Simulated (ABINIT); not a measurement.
# Geometry relaxation of NdSb (part 1 of 3)

NdSb (Fm-3m, 2 atoms in the cell), computed with Kohn-Sham DFT of a periodic cell, LDA, JTH PAW LDA v2.0, spin-polarised (ABINIT 10.8.3).

The structure derives from an entry of the Crystallography Open Database.

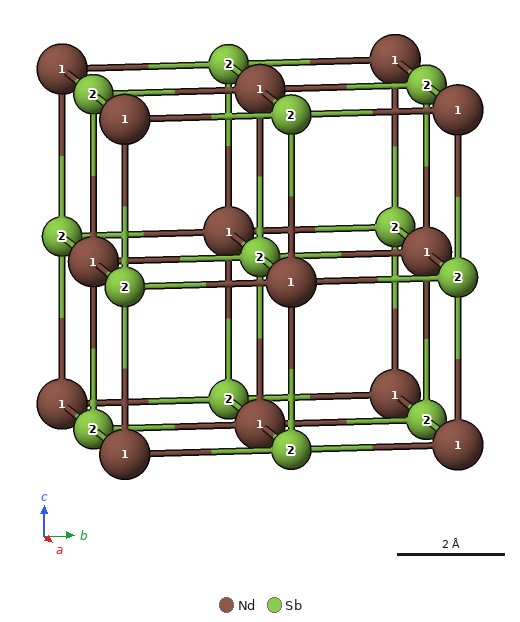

The starting structure (ball-and-stick view of the cell 4 times as large as that of the calculation, set on its symmetry axes, seen slightly off an axis; atoms are numbered from 1 in the order of the input). Near neighbours in the crystal (not all of them lie inside the picture): Nd has 6 Sb at 3.17 Å; Sb has 6 Nd at 3.17 Å.

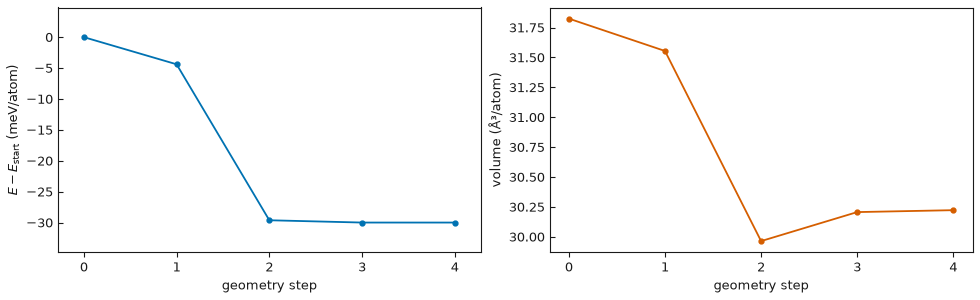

Progress of the relaxation, step by step (steps are counted from 0).

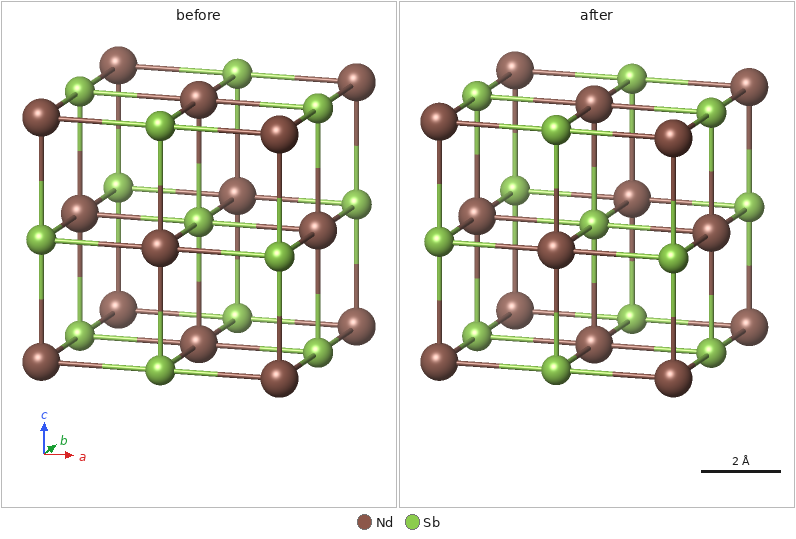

Before (left) and after (right) the relaxation, at one scale (ball-and-stick view of the cell 4 times as large as that of the calculation, set on its symmetry axes, seen slightly off an axis). No atom moves by more than 0.005 Å relative to the cell. The volume changes by −5.0 %, with a = b = c 6.338 → 6.230 Å (−1.7 %). Distances before and after: Nd1–Sb2 3.169 → 3.115 Å. The space group stays Fm-3m (No. 225). After 4 geometry steps the energy has fallen by 30.0 meV per atom. All forces vanish by symmetry, so only the cell relaxes. (Atoms are counted from 1 in the order of the input.)

These pictures come from the run below.

### The input
```
# Pseudopotentials
pp_dirpath "./"
pseudos "Nd.LDA_PW-JTH.xml, Sb.LDA_PW-JTH.xml"

# Structure
acell 4.4816427792 4.4816427792 4.4816427792 Angstrom
rprim
     0.0000000000     0.7071067812     0.7071067812
     0.7071067812     0.0000000000     0.7071067812
     0.7071067812     0.7071067812     0.0000000000
ntypat 2
znucl 60 51
natom 2
typat 1 2
chkprim 0
chksymtnons 0
tolsym 1.0e-6
xred
            0.0            0.0            0.0
            1/2            1/2            1/2

# Plane-wave basis
ecut 20.0
pawecutdg 40.0
ecutsm 0.5

# k points
kptopt 1
ngkpt 5 5 5
nshiftk 1
shiftk 0.0 0.0 0.0

# Exchange and correlation
ixc 7

# Bands and occupations
nband 23
occopt 3
tsmear 0.00183747

# Spin
nsppol 2
spinat
     0.0000000000     0.0000000000     3.0000000000
     0.0000000000     0.0000000000     0.0000000000

# SCF cycle
nstep 80
tolvrs 1.0e-10

# Output
iomode 3
prteig 0
prtebands 0
prtwf 0
prtden 0

# Relaxation
ionmov 2
optcell 2
ntime 50
tolmxf 2.0e-5
dilatmx 1.08
```

Run as:
```bash
abinit run.abi > log 2>&1
```

### The program's output
```
.Version 10.8.3 of ABINIT
 Symmetries : space group Fm -3 m (#225); Bravais cF (face-center cubic)
================================================================================
 Values of the parameters that define the memory need of the present run
     intxc =       0    ionmov =       2      iscf =      17    lmnmax =      32
     lnmax =       8     mgfft =      40  mpssoang =       4    mqgrid =    3001
     natom =       2  nloc_mem =       2    nspden =       2   nspinor =       1
    nsppol =       2      nsym =      48    n1xccc =       1    ntypat =       2
    occopt =       3   xclevel =       1
       mpw =        2334          nfft =       64000          nkpt =          10
 PAW method is used; the additional fine FFT grid is defined by:
   mgfftf=        54    nfftf =    157464
================================================================================
================================================================================

--------------------------------------------------------------------------------
------------- Echo of variables that govern the present computation ------------
--------------------------------------------------------------------------------
 -outvars: echo values of preprocessed input variables --------
            acell      8.4690774468E+00  8.4690774468E+00  8.4690774468E+00 Bohr
              amu      1.44240000E+02  1.21753000E+02
          chkprim           0
      chksymtnons           0
          dilatmx      1.08000000E+00
             ecut      2.00000000E+01 Hartree
           ecutsm      5.00000000E-01 Hartree
           ionmov           2
              ixc           7
         kptrlatt        5    0    0      0    5    0      0    0    5
          kptrlen      4.23453872E+01
            natom           2
            nband          23
            ngfft          40      40      40
          ngfftdg          54      54      54
             nkpt          10
           nspden           2
           nsppol           2
            nstep          80
             nsym          48
            ntime          50
           ntypat           2
           occopt           3
          optcell           2
        pawecutdg      4.00000000E+01 Hartree
           prtden           0
        prtebands           0
           prteig           0
            prtwf           0
            rprim      0.0000000000E+00  7.0710678120E-01  7.0710678120E-01
                       7.0710678120E-01  0.0000000000E+00  7.0710678120E-01
                       7.0710678120E-01  7.0710678120E-01  0.0000000000E+00
          spgroup         225
           spinat      0.0000000000E+00  0.0000000000E+00  3.0000000000E+00
                       0.0000000000E+00  0.0000000000E+00  0.0000000000E+00
           tolmxf      2.00000000E-05
           tolsym      1.00000000E-06
           tolvrs      1.00000000E-10
           tsmear      1.83747000E-03 Hartree
            typat      1  2
           useylm           1
           xangst      0.0000000000E+00  0.0000000000E+00  0.0000000000E+00
                       3.1690000001E+00  3.1690000001E+00  3.1690000001E+00
            xcart      0.0000000000E+00  0.0000000000E+00  0.0000000000E+00
                       5.9885420932E+00  5.9885420932E+00  5.9885420932E+00
             xred      0.0000000000E+00  0.0000000000E+00  0.0000000000E+00
                       5.0000000000E-01  5.0000000000E-01  5.0000000000E-01
            znucl       60.00000   51.00000

================================================================================

 chkinp: Checking input parameters for consistency.

================================================================================
== DATASET  1 ==================================================================

--- !DatasetInfo
iteration_state: {dtset: 1, }
dimensions: {natom: 2, nkpt: 10, mband: 23, nsppol: 2, nspinor: 1, nspden: 2, mpw: 2334, }
cutoff_energies: {ecut:  20.0, pawecutdg:  40.0, }
electrons: {nelect:   2.90000000E+01, charge:   0.00000000E+00, occopt:   3.00000000E+00, tsmear:   1.83747000E-03, }
meta: {optdriver: 0, ionmov: 2, optcell: 2, iscf: 17, paral_kgb: 0, }
...

 Exchange-correlation functional for the present dataset will be:
  LDA: Perdew-Wang 92 LSD fit to Ceperley-Alder data - ixc=7
  J.P.Perdew and Y.Wang, PRB 45, 13244 (1992)

 Real(R)+Recip(G) space primitive vectors, cartesian coordinates (Bohr,Bohr^-1):
 R(1)=  0.0000000  5.9885421  5.9885421  G(1)= -0.0834928  0.0834928  0.0834928
 R(2)=  5.9885421  0.0000000  5.9885421  G(2)=  0.0834928 -0.0834928  0.0834928
 R(3)=  5.9885421  5.9885421  0.0000000  G(3)=  0.0834928  0.0834928 -0.0834928
 Unit cell volume ucvol=  4.2952982E+02 bohr^3
 Angles (23,13,12)=  6.00000000E+01  6.00000000E+01  6.00000000E+01 degrees

 Coarse grid specifications (used for wave-functions):

 getcut: wavevector=  0.0000  0.0000  0.0000  ngfft=  40  40  40
         ecut(hartree)=     23.328   => boxcut(ratio)=   2.17230

 Fine grid specifications (used for densities):

 getcut: wavevector=  0.0000  0.0000  0.0000  ngfft=  54  54  54
         ecut(hartree)=     46.656   => boxcut(ratio)=   2.07438

--- Pseudopotential description ------------------------------------------------
- pspini: atom type   1  psp file is ./Nd.LDA_PW-JTH.xml
 Pseudopotential format is: paw10
 basis_size (lnmax)=  8 (lmn_size= 32), orbitals=   0   0   1   1   2   2   3   3
 Spheres core radius: rc_sph= 2.50713347
 Shapefunction is SIN type: shapef(r)=[sin(pi*r/rshp)/(pi*r/rshp)]**2
 Radius for shape functions =  2.31598197
 Compensation charge density is not taken into account in XC energy/potential

- pspini: atom type   2  psp file is ./Sb.LDA_PW-JTH.xml
 Pseudopotential format is: paw10
 basis_size (lnmax)=  6 (lmn_size= 18), orbitals=   0   0   1   1   2   2
 Spheres core radius: rc_sph= 2.40089151
 Shapefunction is BESSEL type: shapef(r,l)=aa(1,l)*jl(q(1,l)*r)+aa(2,l)*jl(q(2,l)*r)
 Radius for shape functions =  2.00542650
 Compensation charge density is not taken into account in XC energy/potential

   2.56202575E+03                                ecore*ucvol(ha*bohr**3)
--------------------------------------------------------------------------------

================================================================================

=== [ionmov= 2] Broyden-Fletcher-Goldfarb-Shanno method (forces)
================================================================================

--- Iteration: ( 1/50) Internal Cycle: (1/1)
--------------------------------------------------------------------------------

---SELF-CONSISTENT-FIELD CONVERGENCE--------------------------------------------

--- !BeginCycle
iteration_state: {dtset: 1, itime: 1, icycle: 1, }
solver: {iscf: 17, nstep: 80, nline: 4, wfoptalg: 10, }
tolerances: {tolvrs: 1.00E-10, }
...

     iter   Etot(hartree)      deltaE(h)  residm     nres2   difmagsph maxmagsph
 ETOT  1  -138.92966047186    -1.389E+02 1.891E+01 4.407E+01 2.003E+00 2.003E+00
 ETOT  2  -142.16342142099    -3.234E+00 7.469E-02 1.290E+03 2.939E+00 4.942E+00
 ETOT  3  -140.83742898962     1.326E+00 7.835E-01 3.522E+00 2.224E+00 2.718E+00
 ETOT  4  -140.84030101042    -2.872E-03 1.632E-02 2.766E+01 7.424E-01 3.461E+00
 ETOT  5  -140.83548440725     4.817E-03 2.341E-02 2.182E+01 2.358E-01 3.225E+00
 ETOT  6  -140.84330433098    -7.820E-03 3.520E-03 1.957E+01 3.103E-01 3.535E+00
 ETOT  7  -140.83571506329     7.589E-03 4.006E-03 2.546E+00 1.697E-01 3.365E+00
 ETOT  8  -140.83403559867     1.679E-03 3.549E-03 4.029E+00 3.884E-01 2.977E+00
 ETOT  9  -140.83465766163    -6.221E-04 4.588E-03 1.360E+00 3.589E-01 3.336E+00
 ETOT 10  -140.83395046677     7.072E-04 8.281E-04 7.165E-02 1.433E-01 3.193E+00
 ETOT 11  -140.83400669485    -5.623E-05 1.900E-02 6.749E-02 8.496E-02 3.108E+00
 ETOT 12  -140.83399830114     8.394E-06 3.863E-04 3.057E-03 3.431E-02 3.142E+00
 ETOT 13  -140.83399688486     1.416E-06 5.612E-04 3.287E-03 6.462E-03 3.149E+00
 ETOT 14  -140.83398333794     1.355E-05 1.754E-04 3.980E-03 1.017E-02 3.138E+00
 ETOT 15  -140.83397672388     6.614E-06 2.665E-04 3.787E-02 1.986E-02 3.118E+00
 ETOT 16  -140.83398520661    -8.483E-06 1.709E-04 5.326E-02 5.431E-03 3.113E+00
 ETOT 17  -140.83395810093     2.711E-05 2.015E-04 1.042E-02 1.741E-02 3.130E+00
 ETOT 18  -140.83395216247     5.938E-06 7.034E-04 2.447E-04 1.186E-02 3.142E+00
 ETOT 19  -140.83395249114    -3.287E-07 4.387E-04 2.047E-04 1.349E-04 3.142E+00
 ETOT 20  -140.83395235578     1.354E-07 2.013E-03 1.837E-06 2.190E-03 3.145E+00
 ETOT 21  -140.83395236235    -6.563E-09 6.470E-04 7.944E-07 2.251E-04 3.144E+00
 ETOT 22  -140.83395236240    -5.750E-11 1.769E-03 4.376E-07 1.888E-04 3.145E+00
 ETOT 23  -140.83395236230     1.068E-10 3.216E-04 7.252E-09 1.076E-04 3.145E+00
 ETOT 24  -140.83395236235    -5.235E-11 4.408E-04 2.292E-08 1.203E-05 3.144E+00
 ETOT 25  -140.83395236235    -1.222E-12 1.165E-04 2.307E-08 2.161E-06 3.144E+00
 ETOT 26  -140.83395236234     1.145E-11 1.690E-04 6.395E-10 1.999E-05 3.145E+00
 ETOT 27  -140.83395236234    -2.842E-13 1.125E-04 6.226E-10 4.205E-07 3.145E+00
 ETOT 28  -140.83395236234    -9.948E-13 1.609E-04 3.439E-09 7.365E-06 3.145E+00
 ETOT 29  -140.83395236234    -3.382E-12 1.059E-04 2.565E-09 2.010E-06 3.145E+00
 ETOT 30  -140.83395236233     1.071E-11 1.490E-04 3.689E-10 6.193E-06 3.145E+00
 ETOT 31  -140.83395236233     3.666E-12 9.678E-05 2.750E-10 6.861E-07 3.145E+00
 ETOT 32  -140.83395236233    -7.105E-13 1.339E-04 1.980E-11 1.667E-06 3.145E+00

 At SCF step   32       nres2   =  1.98E-11 < tolvrs=  1.00E-10 =>converged.

 Cartesian components of stress tensor (hartree/bohr^3)
  sigma(1 1)=  9.47292505E-05  sigma(3 2)=  0.00000000E+00
  sigma(2 2)=  9.47292505E-05  sigma(3 1)=  0.00000000E+00
  sigma(3 3)=  9.47292505E-05  sigma(2 1)=  0.00000000E+00

--- !ResultsGS
iteration_state: {dtset: 1, itime: 1, icycle: 1, }
comment   : Summary of ground state results
lattice_vectors:
- [  0.0000000,   5.9885421,   5.9885421, ]
- [  5.9885421,   0.0000000,   5.9885421, ]
- [  5.9885421,   5.9885421,   0.0000000, ]
lattice_lengths: [   8.46908,    8.46908,    8.46908, ]
lattice_angles: [ 60.000,  60.000,  60.000, ] # degrees, (23, 13, 12)
lattice_volume:   4.2952982E+02
convergence: {deltae: -7.105E-13, res2:  1.980E-11, residm:  1.339E-04, diffor: null, }
etotal    :  -1.40833952E+02
entropy   :   0.00000000E+00
fermie    :   1.67308009E-01
cartesian_stress_tensor: # hartree/bohr^3
- [  9.47292505E-05,   0.00000000E+00,   0.00000000E+00, ]
- [  0.00000000E+00,   9.47292505E-05,   0.00000000E+00, ]
- [  0.00000000E+00,   0.00000000E+00,   9.47292505E-05, ]
pressure_GPa:  -2.7870E+00
xred      :
- [  0.0000E+00,   0.0000E+00,   0.0000E+00, Nd]
- [  5.0000E-01,   5.0000E-01,   5.0000E-01, Sb]
cartesian_forces: # hartree/bohr
- [ -0.00000000E+00,  -0.00000000E+00,  -0.00000000E+00, ]
- [ -0.00000000E+00,  -0.00000000E+00,  -0.00000000E+00, ]
force_length_stats: {min:   0.00000000E+00, max:   0.00000000E+00, mean:   0.00000000E+00, }
...

 Integrated electronic and magnetization densities in atomic spheres:
 ------------------------------------------------------------------------------------------------------------
 Radius=ratsph(iatom), smearing ratsm=  0.0000. Diff(up-dn)=approximate z local magnetic moment.
    Atom    Radius    up_density   dn_density  Total(up+dn)  Diff(up-dn)
    1 Nd   2.50713     7.179970     4.035451     11.215421     3.144518
    2 Sb   2.40089     6.261448     6.349995     12.611442    -0.088547
 ------------------------------------------------------------------------------------------------------------
  Sum:                13.441418    10.385446     23.826863     3.055972
 Total magnetization (from the atomic spheres):                3.055972
 Total magnetization (exact up - dn):                          3.103850

---OUTPUT-----------------------------------------------------------------------
```

Time and hardware: a run of the LDA cell relaxation behind this (2 atoms in its input) needed 5.8 min (wall time) on one thread of Arm Neoverse V2. The host was shared, so the time is rough.
